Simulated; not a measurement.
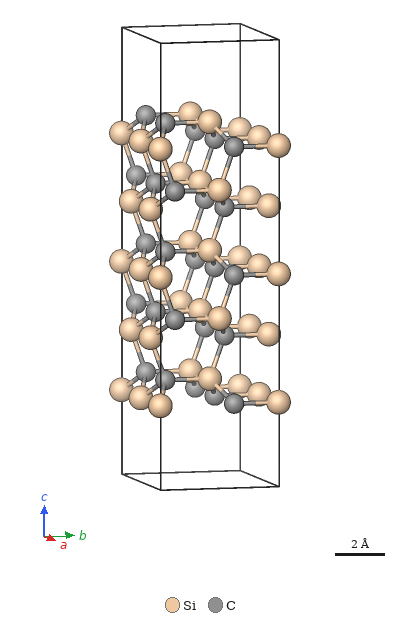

**Figure 1.** The input geometry (ball-and-stick view of the 2 × 1 repeat of the cell, with the vacuum cut short, seen slightly off an axis). An atom can appear more than once, as a periodic image. Near neighbours in the periodic cell (some may lie outside the picture): Si has 3 C at 1.88 to 1.90 Å; C has 3 Si at 1.88 to 1.90 Å; Si has 4 C at 1.88 to 1.90 Å; C has 4 Si at 1.88 to 1.90 Å.

# Run report: SiC, single-point calculation

- system: SiC (slab, 20 atoms in the cell)
- method: DFT r2SCAN, scalar-relativistic, plane waves, PAW, no spin polarisation

The structure derives from an entry of the Crystallography Open Database. It belongs to a series of runs on one base structure; here: (1 0 0) slab cut from the bulk. Figures and captions count atoms from 1; the log counts them from 0 in places.

Output
```
Engine: dft, x86_64-unknown-linux-gnu
Pseudopotentials: kind: paw
Pseudopotential: Si, paw, valence charge 4, recommended cutoff 500 eV (meta_gga), Si.paw
Pseudopotential: C, paw, valence charge 4, recommended cutoff 500 eV (meta_gga), C.paw
Functional definition: r2SCAN
  parameter k0 = 0.174
  parameter k1 = 0.065
  parameter a1 = 4.9479
  exchange = r2scan_x(k0 = k0, k1 = k1, a1 = a1)
  correlation = r2scan_c
Crystal: 20 atoms, lattice volume = 412.018 Å³
Basis set: ecut = 500 eV, 10529 PW (Γ), exchange–correlation on 96×160×800 points (64 copies of the dense FFT grid, shifted against one another)
Bands: 60, of which v1, the nominal top of the filled ones, is band 40 counted from 1 (39 counted from 0)
Symmetry: 2 space group operations
k-points: 15 of 45 (time reversal used)
Non-local potential: Si, projectors of the file, l = 0: 2, l = 1: 2, l = 2: 2
Non-local potential: C, projectors of the file, l = 0: 2, l = 1: 2, l = 2: 1
PAW form: soft (Blöchl's): semilocal exchange-correlation on the pseudo side does not see the compensation charge
PAW frozen core: Si, regenerated for the run's functional (the file was generated under x = pbe(κ = 0.804, μ = 0.2195149727645171), c = pbe(β = 0.06672455060314922))
PAW frozen core: C, regenerated for the run's functional (the file was generated under x = pbe(κ = 0.804, μ = 0.2195149727645171), c = pbe(β = 0.06672455060314922))
PAW one-centre angular grid: Si, 302 points (default); XC on 160 Gauss nodes
PAW one-centre angular grid: C, 302 points (default); XC on 239 of its mesh's 2573 points in the sphere
Initial density: superposition of atomic densities (neutral atoms: chi_scale 0, normalization atom), corrected by the library's trained network
Initial wavefunctions: pseudopotential atomic-orbital guess
Functional: x = r2scan, c = r2scan; τ floored in thin density (d = 2e-4 eV/Å³)
SCF iter   1: F=—  HF=-8906.339782 eV  |F-HF|=—  |Δ(HF+E_count)|=         —  Δρ=5.97e-3  dr2=1.72e-1  dr2_τ=1.78e0  ethr=1.77e-3  p=0.000 e·Å  D=4.60e-14 V/Å  ΔV_dip=-0.00 eV  dr2_dipole=7.79e-7  V_vac-E_F(+/−)=5.17/5.17 eV  ⟨swp⟩=10.6  Hψ=5880  notcnv=0  defer=123
efield: sawtooth ramp at fractional position 0.9800 (placed from the atoms, in the widest stretch of the axis that holds none; the zero of the levels goes with the place), width 0.0400; the density the first Hamiltonian is built on has a dipole p = 0.000 e·Å; the dipole correction subtracts the counter field D = 4.60e-14 V/Å, which shifts the + side's vacuum level by -0.00 eV against the − side's; the planar-averaged density in the ramp window peaks in size at 8.3e-6 e/Å³
preconditioner: auto → Resta (q_TF=auto, 2.076 Å⁻¹)  ε∞=2.9  [insulator: Δε(μ)=0.844 eV  Ē_g=11.942 eV  σ=0.050 eV  W_gap=1.00  n_scr=52 (ndim 8)  ℏωp=16.4 eV  f_vac=0.430  D(μ)=0.00/eV (n_scr^D=0)  ε∞_Penn≈2.9  vacuum switching on, ρ_ref=1.0e-2 e/Å³]
SCF iter   2: F=—  HF=-8906.764218 eV  |F-HF|=—  |Δ(HF+E_count)|=   4.24e-1  Δρ=4.18e-3  dr2=5.38e-2  dr2_τ=8.58e-4  ethr=2.14e-4  p=-0.000 e·Å  D=-1.45e-4 V/Å  ΔV_dip=0.00 eV  dr2_dipole=1.42e-6  V_vac-E_F(+/−)=5.10/5.09 eV  ⟨swp⟩=3.1  Hψ=1789  notcnv=0  defer=214
SCF iter   3: F=—  HF=-8906.761486 eV  |F-HF|=—  |Δ(HF+E_count)|=   2.73e-3  Δρ=1.88e-3  dr2=1.31e-2  dr2_τ=4.17e-4  ethr=6.73e-5  p=0.000 e·Å  D=8.36e-5 V/Å  ΔV_dip=-0.00 eV  dr2_dipole=5.11e-7  V_vac-E_F(+/−)=5.18/5.18 eV  ⟨swp⟩=2.9  Hψ=1304  notcnv=0  defer=214
SCF iter   4: F=—  HF=-8906.761954 eV  |F-HF|=—  |Δ(HF+E_count)|=   4.67e-4  Δρ=6.11e-4  dr2=3.17e-3  dr2_τ=2.36e-4  ethr=1.64e-5  p=-0.000 e·Å  D=-5.77e-5 V/Å  ΔV_dip=0.00 eV  dr2_dipole=2.50e-7  V_vac-E_F(+/−)=5.19/5.18 eV  ⟨swp⟩=2.0  Hψ=1198  notcnv=0  defer=214
SCF iter   5: F=—  HF=-8906.761488 eV  |F-HF|=—  |Δ(HF+E_count)|=   4.66e-4  Δρ=1.67e-4  dr2=1.36e-4  dr2_τ=7.66e-6  ethr=3.97e-6  p=0.000 e·Å  D=8.56e-6 V/Å  ΔV_dip=-0.00 eV  dr2_dipole=5.87e-9  V_vac-E_F(+/−)=5.19/5.19 eV  ⟨swp⟩=2.0  Hψ=1205  notcnv=0  defer=214
SCF iter   6: F=—  HF=-8906.761507 eV  |F-HF|=—  |Δ(HF+E_count)|=   1.91e-5  Δρ=4.92e-5  dr2=1.07e-5  dr2_τ=5.64e-7  ethr=1.71e-7  p=0.000 e·Å  D=8.46e-7 V/Å  ΔV_dip=-0.00 eV  dr2_dipole=9.31e-11  V_vac-E_F(+/−)=5.19/5.19 eV  ⟨swp⟩=2.4  Hψ=1283  notcnv=0  defer=214
SCF iter   7: F=—  HF=-8906.761373 eV  |F-HF|=—  |Δ(HF+E_count)|=   1.35e-4  Δρ=1.68e-5  dr2=1.36e-6  dr2_τ=1.34e-7  ethr=1.34e-8  p=-0.000 e·Å  D=-2.29e-6 V/Å  ΔV_dip=0.00 eV  dr2_dipole=3.30e-10  V_vac-E_F(+/−)=5.19/5.19 eV  ⟨swp⟩=2.0  Hψ=1431  notcnv=0  defer=214
SCF iter   8: F=-8906.761375 eV  HF=-8906.761374 eV  |F-HF|=7.34e-8  |Δ(HF+E_count)|=   1.82e-6  Δρ=3.86e-6  dr2=9.18e-8  dr2_τ=7.14e-9  ethr=1.25e-10  p=0.000 e·Å  D=2.94e-6 V/Å  ΔV_dip=-0.00 eV  dr2_dipole=6.38e-10  V_vac-E_F(+/−)=5.19/5.19 eV  ⟨swp⟩=28.9  Hψ=11418  notcnv=0
SCF 1 converged in 8 iterations: F = -8906.761375 eV  dr2 = 9.18e-8
  greatest PAW one-centre occupation: 0.664 electrons in one spin orbital (limit 2), on the C atom at site 3 (counted from 0), in its partial waves of l = 0
WARN: The output density's exchange-correlation potential varies sharply where the density is thin. Do not read a vacuum level from v_tot or v_xc, or from such a field of the output density. On a cell that repeats whose density bears no net charge and no dipole along the vacuum's axis use v_es (v_loc + v_h of the components); under efield.dipole_correction with no amplitude use v_es + v_field, which holds any external_charges[].barrier, or the levels of the report's work_function block, which leave it out; under a non-zero efield.amplitude the vacuum is tilted and has no level; on a cell that repeats and bears such a dipole with no correction it is tilted too, and efield.dipole_correction with no amplitude gives each side of its ramp a level where efield: is served; in a cell that repeats whose density bears a net charge (total_charge, or a fill off its count) it is curved and has none; of a slab under crystal.periodic whose density bears no net charge use v_es, which has a level on each side, short of where the two are joined; of another it falls or rises all the way out and has none; of a slab beside external_charges read slab_vacuum_level instead, which it has where they leave it neutral. The grid or the basis barely resolves most such structure, and the values can differ between equally converged runs; as a rule a tighter scf.convergence.dr2_threshold does not remove it. Where the density itself ripples (under the LDA too) a higher basis.ecutwfc lessens it. The files hold the spikes' plane waves up to the density's cutoff. Files: v_tot_of_output_density and the like, and their columns of v_z.tsv (output.write_potential); v_xc_of_output_density and the like, and their columns of v_comp_z.tsv (output.write_potential_components). Measured: with its Gaussian average of σ = 0.25 Å subtracted twice, the exchange-correlation potential is over 0.1 eV at 1736 of the grid points where the equally averaged density (valence and model cores) is under 1e-3 e/Å³, and 0.794 eV at the most among them, at an averaged density of 7.3e-9 e/Å³. The input density's (outcome.potential() and, of a run that writes arrays, v_tot and v_xc) is over 0.1 eV, so measured, at 420 points of its own thin density, 0.291 eV at the most. See output.write_potential in the manual, Limitations
SCF converged after 8 iterations
Free energy (F): -8906.761375 eV
Harris-Foulkes:  -8906.761374 eV  (|F-HF|=7.34e-8)
Internal energy: -8906.761375 eV  (E = F + TS)
E sigma→0 (E₀):  -8906.761375 eV
Fermi energy:    2.540223 eV
Dipole field:    D = -0.000021 V/Å  (p = -0.000047 e·Å, saw-weighted, corrected)
Work function:   Φ+ = 5.1928 eV   Φ− = 5.1923 eV
Levels:          The Fermi level and band energies are counted from a zero that moves with the ramp; work functions are not
--- Per-component energies (eV) ---
  E_band       = -339.237805
  E_kinetic    = 1340.206934
  E_local      = -42480.781612  (includes V_loc(G=0)·N_el)
  E_nonlocal   = 503.314045
  E_hartree    = 20752.976484
  E_xc         = -1004.469618
  E_vxc        = -1174.668930  (∫ρ·V_xc dr)
  E_paw        = -6201.226549  (= ΣΔE_a)
  E_vpaw       = -89.409837  (= ΣTr[D̂ρ^β])
  E_aug_tail   = 0.000081  (compensation charges beyond the density's cutoff)
  E_vtau       = 56.121979  (kinetic-family band-sum trace: ∫τ·v_τ [+ j·A + Jᵃ·Aᵃ] dr)
  E_efield     = 0.000000  (sawtooth field / dipole correction)
  E_vefield    = 0.000000  (∫n·V_field dr)
  E_ewald      = 18184.230928
  E_core_change = -1.012067  (= ΣΔE_core)
  E_smearing   = -0.000000  (= −TS)
  E_closure    = -0.000000  (closes the sum)
  Σ components = -8906.761375   (vs F -8906.761375, Δ=0.00e0)
--- Forces (eV/Å), atoms counted from 1 ---
  atom   1  Si    -0.00000000    -2.66600376     1.84080710
  atom   2  C      0.00000000     1.56505992     1.35306920
  atom   3  Si     0.00000000     1.00006681    -2.55546405
  atom   4  C      0.00000000     0.62558235    -1.02439190
  atom   5  Si     0.00000000    -0.68634136     0.06234869
  atom   6  C     -0.00000000    -0.01471411     0.52871901
  atom   7  Si     0.00000000     0.12222001    -0.12945121
  atom   8  C      0.00000000     0.09324787    -0.19611736
  atom   9  Si     0.00000000    -0.05802396     0.06712394
  atom  10  C     -0.00000000     0.01894386     0.14443788
  atom  11  Si     0.00000000    -0.05802444    -0.06713102
  atom  12  C     -0.00000000     0.01894213    -0.14444613
  atom  13  Si     0.00000000     0.12221327     0.12944198
  atom  14  C      0.00000000     0.09324969     0.19613438
  atom  15  Si     0.00000000    -0.68634649    -0.06238834
  atom  16  C     -0.00000000    -0.01470556    -0.52869110
  atom  17  Si     0.00000000     1.00005417     2.55542951
  atom  18  C      0.00000000     0.62556883     1.02443795
  atom  19  Si    -0.00000000    -2.66598605    -1.84078771
  atom  20  C      0.00000000     1.56508737    -1.35304871
  max |Σ_I F_I| component: 9.05e-5 eV/Å
--- Stress (GPa, compression-positive) ---
        0.366014      -0.000000       0.000000
       -0.000000      -3.792764       0.000016
        0.000000       0.000015      -1.678290
  P = ⅓ Tr σ = -1.7017 GPa (-17.017 kbar)
--- Band table (eV; the first three rows and the last of 15) ---
  k-point 0: bands = ["-14.4240", "-13.8907", "-13.1088", "-12.1585", "-11.3737", "-10.8189", "-10.3466", "-9.7759", "-8.8684", "-8.8630", "-7.0605", "-6.5595", "-6.2850", "-5.9215", "-5.7738", "-4.3727", "-4.0227", "-3.9740", "-3.2215", "-2.5659", "-1.5837", "-1.4973", "-1.1742", "-0.9685", "-0.8206", "-0.6221", "-0.1033", "-0.0507", "0.3002", "0.6236", "0.6966", "0.7234", "0.8686", "0.9895", "1.3855", "1.4357", "1.9761", "2.0796", "2.0817", "2.1355", "3.8414", "3.9548", "5.2221", "5.8983", "6.6178", "6.7752", "7.2063", "7.3802", "7.4154", "7.7239", "8.1245", "8.2343", "8.7119", "8.9327", "9.1194", "9.1917", "9.2252", "9.3653", "9.4840", "9.5463"]
  k-point 1: bands = ["-14.2231", "-13.6946", "-12.9224", "-11.9969", "-11.5155", "-11.2607", "-10.9724", "-10.3181", "-9.3612", "-9.1485", "-6.5924", "-6.0366", "-5.7782", "-5.4761", "-5.1382", "-4.7759", "-3.4095", "-3.3533", "-3.0997", "-2.6478", "-1.6523", "-1.4292", "-1.0827", "-1.0289", "-0.4946", "-0.3897", "-0.0414", "0.0439", "0.2394", "0.3401", "0.3883", "0.5598", "0.7358", "0.7581", "0.9809", "1.2164", "1.7239", "1.8575", "1.8881", "1.9604", "3.6935", "3.7827", "5.3745", "5.8318", "6.0356", "6.6563", "6.8280", "7.4864", "7.5484", "7.8067", "7.9140", "8.2784", "8.8031", "8.8665", "9.0538", "9.1074", "9.2899", "9.3609", "9.4547", "9.5714"]
  k-point 2: bands = ["-13.6325", "-13.1345", "-12.6613", "-12.4563", "-12.0596", "-11.6820", "-11.1457", "-10.9279", "-10.0885", "-9.7640", "-6.5051", "-5.8110", "-5.1739", "-4.3893", "-4.0201", "-3.6859", "-3.6372", "-2.6493", "-1.9106", "-1.6958", "-1.5714", "-1.5331", "-1.2485", "-0.9926", "-0.6500", "-0.5522", "-0.3569", "-0.2942", "-0.2281", "-0.1840", "0.1906", "0.1917", "0.2365", "0.4860", "0.6340", "0.7928", "1.5474", "1.6088", "1.6425", "1.7860", "3.2215", "3.2822", "5.5258", "5.7206", "6.3292", "6.5759", "7.0519", "7.4274", "7.8107", "7.9771", "8.1423", "8.2831", "8.3234", "8.4570", "8.8228", "8.8256", "9.0293", "9.2318", "9.4789", "9.6201"]
  k-point 14: bands = ["-11.2805", "-10.9581", "-10.6136", "-10.4984", "-10.4300", "-10.2394", "-10.0264", "-9.9156", "-8.7472", "-8.7385", "-6.5976", "-6.5806", "-6.3227", "-6.2981", "-5.9685", "-5.8540", "-5.7017", "-5.5627", "-5.0466", "-4.6931", "-3.3165", "-2.6172", "-2.2723", "-2.0634", "-1.7422", "-1.6169", "-1.3623", "-1.2951", "-1.1088", "-1.0220", "-0.8091", "-0.6738", "-0.3278", "-0.2400", "-0.1503", "-0.1259", "0.0341", "0.0361", "2.1251", "2.1575", "2.9229", "2.9706", "5.7023", "5.7210", "6.2152", "6.3665", "6.7378", "6.8328", "7.1498", "7.2123", "7.5340", "7.6171", "8.0650", "8.1117", "8.4506", "8.6061", "8.7787", "8.8610", "9.2209", "9.5573"]
```

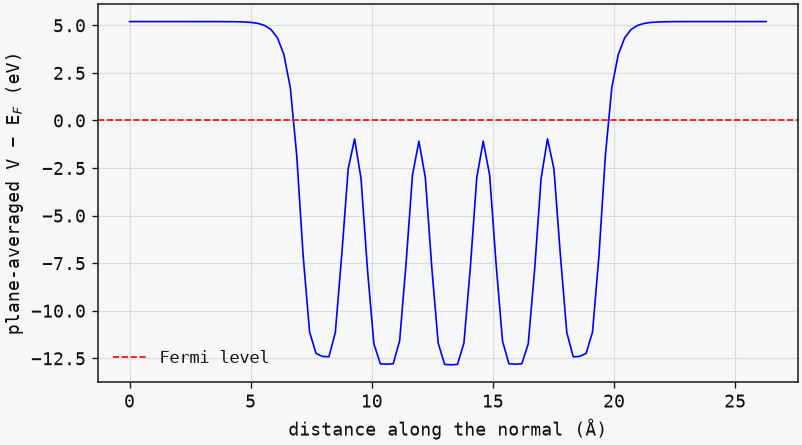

**Figure 2.** Plane average of the electrostatic potential energy of an electron across the cell, from the Fermi level. The vacuum level lies 5.19 eV above the Fermi level.

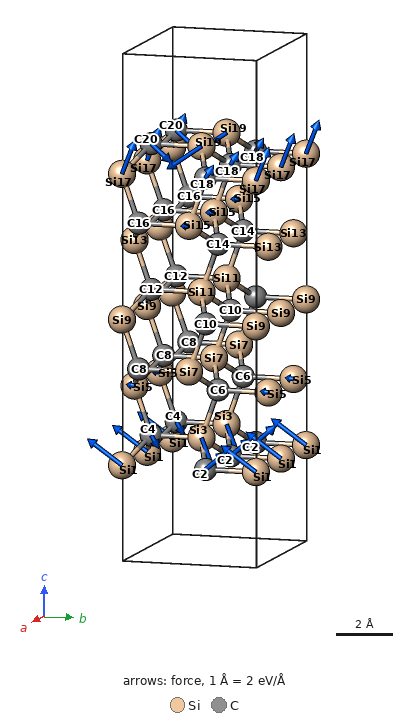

**Figure 3.** Forces on the atoms as blue arrows (ball-and-stick view of the 2 × 1 repeat of the cell, with the vacuum cut short, seen slightly off an axis; atoms are numbered from 1 in the order of the input); the smallest are left out. The largest act on Si1, Si19 (3.24 eV/Å); Si3, Si17 (2.74 eV/Å); C2, C20 (2.07 eV/Å); C4, C18 (1.20 eV/Å). The geometry is not a stationary point of this energy.

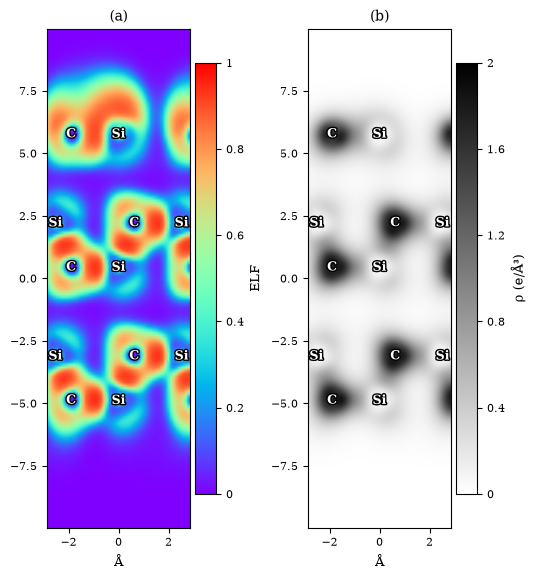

**Figure 4.** (a) ELF; (b) valence charge density (pseudo) on the (100) plane of the calculation cell, a cut from vacuum to vacuum. Si–C (1.90 Å): ρ is about 0.89 e/Å³ halfway; the ELF peaks at about 0.95 between the atoms, which marks a shared electron pair. The density dies away to nearly zero in the vacuum. The fields are those of the smooth PAW valence density.

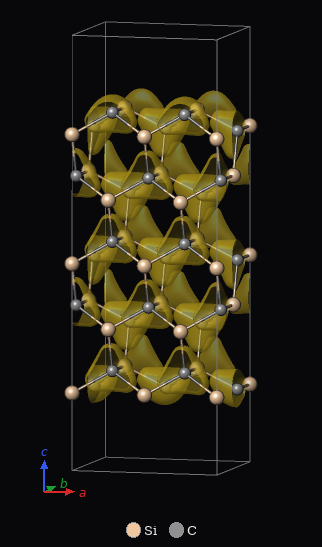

**Figure 5.** Isosurface of the valence pseudo-density at 0.6 e/Å³ (yellow), seen slightly off an axis. Sticks mark near contacts. At this value the density breaks into separate islands; it holds about 45 % of the electrons treated as valence. On the grid the lowest density along these lines, outside the cores, is 0.7 e/Å³ (Si–C, 1.88 Å).

This output came from the following input.

The input
```yaml
crystal:
  lattice:
    - [3.0751950076, 0.0, 0.0]
    - [0.0, 5.0481668526, 0.0]
    - [0.0, 0.0, 26.5405203255]
  atoms:
    - { symbol: Si, position: [0.0, 0.9953971172, 0.2825867733] }
    - { symbol: C, position: [0.0, 0.6196028828, 0.2825867733] }
    - { symbol: Si, position: [0.5, 0.4953971172, 0.316034962] }
    - { symbol: C, position: [0.5, 0.1196028828, 0.316034962] }
    - { symbol: Si, position: [0.5, 0.9953971172, 0.3829313395] }
    - { symbol: C, position: [0.5, 0.6196028828, 0.3829313395] }
    - { symbol: Si, position: [0.0, 0.4953971172, 0.4163795282] }
    - { symbol: C, position: [0.0, 0.1196028828, 0.4163795282] }
    - { symbol: Si, position: [0.0, 0.9953971172, 0.4832759056] }
    - { symbol: C, position: [0.0, 0.6196028828, 0.4832759056] }
    - { symbol: Si, position: [0.5, 0.4953971172, 0.5167240944] }
    - { symbol: C, position: [0.5, 0.1196028828, 0.5167240944] }
    - { symbol: Si, position: [0.5, 0.9953971172, 0.5836204718] }
    - { symbol: C, position: [0.5, 0.6196028828, 0.5836204718] }
    - { symbol: Si, position: [0.0, 0.4953971172, 0.6170686605] }
    - { symbol: C, position: [0.0, 0.1196028828, 0.6170686605] }
    - { symbol: Si, position: [0.0, 0.9953971172, 0.683965038] }
    - { symbol: C, position: [0.0, 0.6196028828, 0.683965038] }
    - { symbol: Si, position: [0.5, 0.4953971172, 0.7174132267] }
    - { symbol: C, position: [0.5, 0.1196028828, 0.7174132267] }
basis:
  ecutwfc: 500
kpoints:
  mp_grid: { grid: [9, 5, 1] }
hamiltonian:
  xc: r2scan
scf:
  occupations: { method: gaussian, width: 0.05 }
output:
  forces: true
  stress: true
  eigenvalues: true
  write_density: true
  write_potential: true
  elf: true
  volumetric_format: npy
efield:
  axis: 3
  dipole_correction: true
  ramp_width: 0.04
```

Launched with:
```bash
dft run input.yaml --threads 2 --pin off --max-ram 5120MiB --backend cpu --events-out ev --progress --plain --runs-dir out
```

Key numbers

| quantity | value |
| --- | --- |
| outcome | converged |
| electrons treated | 80 |
| free energy | −8906.7614 eV |
| vacuum level above the Fermi level, top face | 5.19 eV |
| vacuum level above the Fermi level, bottom face | 5.19 eV |
| Fermi energy | 2.540 eV |
| gap on the k-point mesh | 0.77 eV |
| work function (upper face) | 5.19 eV |
| largest force (length of the vector) | 3.240 eV/Å |
| hardware | 2 threads of Intel Xeon (Sapphire Rapids), 64 GiB of memory available, shared host |
| wall time | 45 s (CPU time 89 s) |
| peak memory | 1.5 GiB |

Warnings of the run: the exchange-correlation potential is rough where the density is thin.
